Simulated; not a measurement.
## Single-point calculation of Si

- system: Si (2 atoms in the cell)
- method: DFT, PBE, plane waves, PAW, spin-polarised

The structure derives from a Materials Project entry. Some settings of this run were made unusual or wrong on purpose. Figures and captions count atoms from 1; the log counts them from 0 in places.

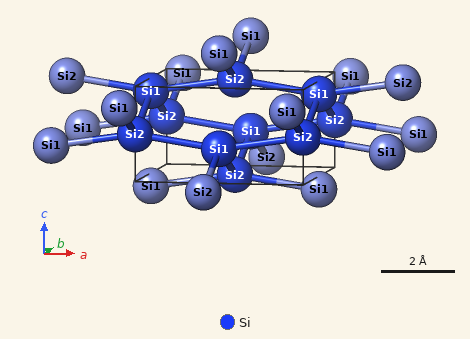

*The structure as given in the input (ball-and-stick view of the cell 2 times as large as that of the calculation, set on its symmetry axes, seen slightly off an axis; neighbours outside the cell are drawn fainter; atoms are numbered from 1 in the order of the input).*

What the run reported

```csv
quantity,value
outcome,converged
space group (tolerance 0.01 Å),Imma (74)
electrons treated,8
free energy,−1271.0004 eV
Fermi energy,9.964 eV
gap on the k-point mesh,none (metallic)
net moment of the cell,0.00 μB
integrated absolute moment,0.00 μB
pressure,3.08 GPa
largest force (length of the vector),0.204 eV/Å
hardware,"1 thread of AMD EPYC (Zen 3), 189 GiB of memory available, shared host"
wall time,2.5 min
peak memory,0.84 GiB
```

A setting was made wrong on purpose: a spin that needn't suit the system (`magnetization`). It hardly changed the energy here: the run converged to that of the sound run within 1 meV per atom. Warnings of the run: starting moments were lost or changed.

Input file
```yaml
crystal:
  lattice:
    - [-2.3713723045, 2.3713723045, 1.3292653899]
    - [2.3713723045, -2.3713723045, 1.3292653899]
    - [2.3713723045, 2.3713723045, -1.3292653899]
  atoms:
    - { symbol: Si, position: [0.1371557169, 0.6371557169, 0.5] }
    - { symbol: Si, position: [0.5, 0.5, 0.0] }
basis:
  ecutwfc: 420
kpoints:
  mp_grid: { grid: [20, 20, 20] }
hamiltonian:
  xc: pbe
scf:
  occupations: { method: gaussian, width: 0.15 }
  max_iter: 80
output:
  forces: true
  eigenvalues: true
  stress: true
magnetization:
  spin_polarized: true
  initial_magnetization: 1
```

Run as:
```bash
dft run input.yaml --threads 1 --pin off --max-ram 2560MiB --backend cpu --events-out ev --progress --plain --runs-dir out
```

The program's output
```
Engine: dft, x86_64-unknown-linux-gnu
Pseudopotentials: kind: paw
Pseudopotential: Si, paw, valence charge 4, recommended cutoff 420 eV (normal), Si.paw
Functional definition: PBE
  parameter kappa = 0.804
  parameter beta = 0.06672455060314922
  exchange = pbe_x(kappa = kappa, mu = beta*pi^2/3)
  correlation = pbe_c(beta = beta)
Crystal: 2 atoms, lattice volume = 29.900 Å³
Basis set: ecut = 420 eV, 581 PW (Γ), exchange–correlation on 50×50×50 points (8 copies of the dense FFT grid, shifted against one another)
Bands: 9, of which v1, the nominal top of the filled ones, is band 4 counted from 1 (3 counted from 0)
Symmetry: 8 space group operations
Space group: Imma (ITA 74), of the structure as read, at distance tolerance 3.1e-5 Å
Magnetic group: BNS 74.554 (UNI 652), of the structure as read, at distance tolerance 3.1e-5 Å
k-points: 1166 of 8000
Non-local potential: Si, projectors of the file, l = 0: 2, l = 1: 2, l = 2: 2
PAW form: soft (Blöchl's): semilocal exchange-correlation on the pseudo side does not see the compensation charge
PAW one-centre angular grid: Si, 110 points (default); XC on 64 Gauss nodes
Initial density: superposition of atomic densities (chi_scale 0.1, normalization cell)
Starting moments: Σ|m| = 1 μB on 2 of 2 sites
Initial wavefunctions: pseudopotential atomic-orbital guess
Functional: x = pbe(κ = 0.804, μ = 0.2195149727645171), c = pbe(β = 0.06672455060314922)
iter 1 solved again at ethr=1.90e-3 eV; its pass at ethr=3.10e-3 eV (dr2=1.52e-1 eV) is discarded
SCF iter   1: F=—  HF=-1270.443053 eV  |F-HF|=—  |Δ(HF+E_count)|=         —  Δρ=1.62e-2 (↑1.62e-2 ↓1.26e-2)  dr2=1.53e-1  dr2_m=1.76e-3  M=1.000 μB ∫|m|=1.000 μB  β_m=1.00  ethr=1.90e-3  ⟨swp⟩=1.0  Hψ=194697  notcnv=0
preconditioner: auto → none  [metal: Δε(μ)=0.003 eV  Ē_g=11.220 eV  σ=0.150 eV  W_gap=0.01  n_scr=4 (ndim 8)  ℏωp=19.2 eV  f_vac=0.000  D(μ)=0.82/eV (n_scr^D=4)  sad-step TF]
SCF iter   2: F=—  HF=-1270.904289 eV  |F-HF|=—  |Δ(HF+E_count)|=         —  Δρ=1.83e-2 (↑1.77e-2 ↓1.83e-2)  dr2=1.03e-1  dr2_m=5.17e-2  M=0.194 μB ∫|m|=0.194 μB  β_m=0.30  ethr=1.90e-3  ⟨swp⟩=1.0  Hψ=20988  notcnv=0
Mixer restart at iter 2: flushing history
SCF iter   3: F=—  HF=-1270.943340 eV  |F-HF|=—  |Δ(HF+E_count)|=   3.91e-2  Δρ=1.35e-2 (↑1.28e-2 ↓1.35e-2)  dr2=4.76e-2  dr2_m=2.99e-2  M=0.149 μB ∫|m|=0.149 μB  β_m=0.30  ethr=1.29e-3  ⟨swp⟩=1.0  Hψ=20988  notcnv=0
SCF iter   4: F=—  HF=-1270.966077 eV  |F-HF|=—  |Δ(HF+E_count)|=   2.27e-2  Δρ=7.98e-3 (↑7.80e-3 ↓7.98e-3)  dr2=6.45e-4  dr2_m=1.69e-2  M=0.113 μB ∫|m|=0.113 μB  β_m=0.30  ethr=5.95e-4  ⟨swp⟩=1.1  Hψ=21250  notcnv=0
SCF iter   5: F=—  HF=-1270.980412 eV  |F-HF|=—  |Δ(HF+E_count)|=   1.43e-2  Δρ=6.03e-3 (↑5.94e-3 ↓6.03e-3)  dr2=1.64e-4  dr2_m=9.78e-3  M=0.087 μB ∫|m|=0.087 μB  β_m=0.30  ethr=8.06e-6  ⟨swp⟩=2.3  Hψ=30303  notcnv=0
SCF iter   6: F=—  HF=-1270.988735 eV  |F-HF|=—  |Δ(HF+E_count)|=   8.32e-3  Δρ=4.55e-3 (↑4.55e-3 ↓4.55e-3)  dr2=1.01e-6  dr2_m=5.68e-3  M=0.067 μB ∫|m|=0.067 μB  β_m=0.30  ethr=2.05e-6  ⟨swp⟩=2.2  Hψ=30142  notcnv=0
SCF iter   7: F=—  HF=-1270.993561 eV  |F-HF|=—  |Δ(HF+E_count)|=   4.83e-3  Δρ=3.48e-3 (↑3.48e-3 ↓3.47e-3)  dr2=2.79e-7  dr2_m=3.31e-3  M=0.052 μB ∫|m|=0.052 μB  β_m=0.30  ethr=1.26e-8  ⟨swp⟩=3.2  Hψ=39438  notcnv=0
SCF iter   8: F=—  HF=-1270.996378 eV  |F-HF|=—  |Δ(HF+E_count)|=   2.82e-3  Δρ=2.66e-3 (↑2.66e-3 ↓2.66e-3)  dr2=1.40e-8  dr2_m=1.93e-3  M=0.040 μB ∫|m|=0.040 μB  β_m=0.30  ethr=3.48e-9  ⟨swp⟩=3.4  Hψ=40086  notcnv=0
Mixer restart at iter 8: flushing history
spin-set hold released at iteration 8 (site moments contracting): the magnetisation degrees of freedom join the quasi-Newton model from the next iteration; the mixer history was flushed
SCF iter   9: F=—  HF=-1270.998027 eV  |F-HF|=—  |Δ(HF+E_count)|=   1.65e-3  Δρ=2.03e-3 (↑2.03e-3 ↓2.03e-3)  dr2=6.47e-9  dr2_m=1.13e-3  M=0.031 μB ∫|m|=0.031 μB  β_m=0.65  ethr=1.76e-10  ⟨swp⟩=3.6  Hψ=43487  notcnv=0
SCF iter  10: F=—  HF=-1271.000383 eV  |F-HF|=—  |Δ(HF+E_count)|=   2.36e-3  Δρ=5.74e-5 (↑5.74e-5 ↓5.70e-5)  dr2=2.99e-9  dr2_m=8.95e-7  M=0.000 μB ∫|m|=0.001 μB  β_m=0.82  ethr=8.09e-11  ⟨swp⟩=4.0  Hψ=49905  notcnv=0
SCF iter  11: F=—  HF=-1271.000387 eV  |F-HF|=—  |Δ(HF+E_count)|=   3.57e-6  Δρ=2.23e-5 (↑2.20e-5 ↓2.23e-5)  dr2=7.29e-11  dr2_m=1.34e-7  M=0.000 μB ∫|m|=0.000 μB  β_m=0.91  ethr=3.74e-11  ⟨swp⟩=6.3  Hψ=119210  notcnv=0
SCF iter  12: F=—  HF=-1271.000387 eV  |F-HF|=—  |Δ(HF+E_count)|=   6.04e-7  Δρ=1.08e-6 (↑1.08e-6 ↓1.03e-6)  dr2=1.55e-10  dr2_m=2.76e-10  M=-0.000 μB ∫|m|=0.000 μB  β_m=0.95  ethr=1.00e-12  ⟨swp⟩=5.0  Hψ=102101  notcnv=0
SCF iter  13: F=—  HF=-1271.000387 eV  |F-HF|=—  |Δ(HF+E_count)|=  9.30e-10  Δρ=2.44e-7 (↑2.44e-7 ↓2.38e-7)  dr2=2.60e-11  dr2_m=1.10e-11  M=-0.000 μB ∫|m|=0.000 μB  β_m=0.91  ethr=1.00e-12  ⟨swp⟩=3.0  Hψ=48589  notcnv=0
SCF iter  14: F=-1271.000387 eV  HF=-1271.000387 eV  |F-HF|=3.18e-12  |Δ(HF+E_count)|=  3.16e-11  Δρ=5.99e-8 (↑5.99e-8 ↓5.99e-8)  dr2=2.87e-14  dr2_m=9.77e-13  M=0.000 μB ∫|m|=0.000 μB  ethr=1.00e-12  ⟨swp⟩=2.0  Hψ=39566  notcnv=0
SCF 1 converged in 14 iterations: F = -1271.000387 eV  dr2 = 2.87e-14
  greatest PAW one-centre occupation: 0.653 electrons in one spin orbital (limit 2), on the Si atom at site 1 (counted from 0), in its partial waves of l = 0
```

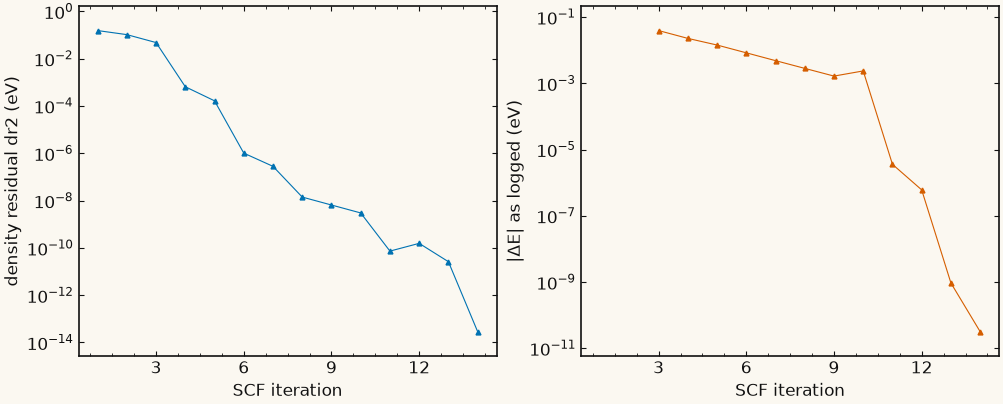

*Convergence of the self-consistent field: density residual dr2 and size of the energy change against the SCF iteration.*

The residual comes down, with one marked jump up, by a factor of about 2, at step 12.

```
WARN: the starting moments were not kept: the SCF closed with an absolute magnetisation of 1.2e-6 μB, where they sum to 1 μB in size (2 sites). That is at most 0.1 of that sum. Measured as dr2_m measures the in/out step, that magnetisation stands 1.9e-13 eV from none, at or under the dr2_threshold of 1.0e-7 eV: it is no larger than a step whose dr2_m would equal this threshold. The system may hold no moment; this SCF shows only that its start led to no more than that. To try another start: raise the starting moments (crystal.atoms[].spin, magnetization.per_species, magnetization.initial_magnetization, or on a non-collinear deck that types none of these the spinor_matrix: blocks that start its atoms; where the total moment is fixed, keep their sum and leave initial_magnetization as it is; typed ones take the place of any that the run laid by itself, positive ones on a crystal's lanthanoids without a Hubbard term where scf.initial_density.shell_occupations: [] is typed) or, if the notice of its spin-set hold's release reads "site moments contracting" or "site moments show no strong build", lengthen the hold (scf.mixing.spin_hold: { on: { confirm: 4 } }). Each may lead to a state that holds a moment. A second SCF, from the converged charge density, with the starting moments and any scf.initial_density.shell_occupations laid on it anew, would have followed, and was not run: the deck does not ask for one (magnetization.retry_lost_moments is false, the default). To let it run, set magnetization.retry_lost_moments: true and run the deck again, where that key's refused combinations let it; where memory then withholds it, that run's warning says so.
SCF converged after 14 iterations
Magnetization: 0.0000 μB (4.0000 up, 4.0000 down)
Absolute magnetization: 0.0000 μB (∫|ρ↑−ρ↓|, with the PAW one-centre terms)
Spin contamination: 0.0000 ħ² per cell (⟨S²⟩ above its minimum at these occupations)
Per-site moments (μB) at R_I (Å): [(-3.8257269874517267e-8, 0.9896874482949346), (-3.825726986423037e-8, 0.9896874482949346)]
Free energy (F): -1271.000387 eV
Harris-Foulkes:  -1271.000387 eV  (|F-HF|=3.18e-12)
Internal energy: -1270.991977 eV  (E = F + TS)
E sigma→0 (E₀):  -1270.996182 eV
Entropy (-TS):   -0.008411 eV (-4.205 meV/atom)
Fermi energy:    9.963855 eV
--- Per-component energies (eV) ---
  E_band       = 35.464541
  E_kinetic    = 82.667878
  E_local      = -3.037086  (includes V_loc(G=0)·N_el)
  E_nonlocal   = 51.178977
  E_hartree    = 2.293277
  E_xc         = -111.898738
  E_vxc        = -95.556260  (∫ρ·V_xc dr)
  E_paw        = -1024.929466  (= ΣΔE_a)
  E_vpaw       = -4.375535  (= ΣTr[D̂ρ^β])
  E_aug_tail   = 0.000013  (compensation charges beyond the density's cutoff)
  E_ewald      = -267.266833
  E_smearing   = -0.008411  (= −TS)
  E_closure    = -0.000000  (closes the sum)
  Σ components = -1271.000387   (vs F -1271.000387, Δ=0.00e0)
--- Forces (eV/Å), atoms counted from 1 ---
  atom   1  Si     0.00000000     0.00000000     0.20445605
  atom   2  Si     0.00000000     0.00000000    -0.20445605
  max |Σ_I F_I| component: 0.00e0 eV/Å
--- Stress (GPa, compression-positive) ---
       -1.470289       0.000000       0.000000
        0.000000      10.367729       0.000000
        0.000000       0.000000       0.327681
  P = ⅓ Tr σ = 3.0750 GPa (30.750 kbar)
--- Band table (eV; the first three rows and the last of 2332) ---
  k-point 0 ↑: bands = ["-3.9728", "7.3321", "7.6499", "8.1980", "11.4847", "17.6221", "18.7087", "19.1192", "19.5973"]
  k-point 1 ↑: bands = ["-3.9409", "6.8183", "7.5366", "8.7139", "11.7056", "17.1869", "18.6906", "19.0620", "19.3965"]
  k-point 2 ↑: bands = ["-3.8450", "5.8800", "7.6078", "9.2655", "12.3484", "16.3831", "18.2695", "18.9101", "19.2061"]
  k-point 1165 ↓: bands = ["1.6355", "1.7143", "3.0098", "3.1254", "15.0017", "15.9787", "22.9823", "23.6738", "23.7229"]
```
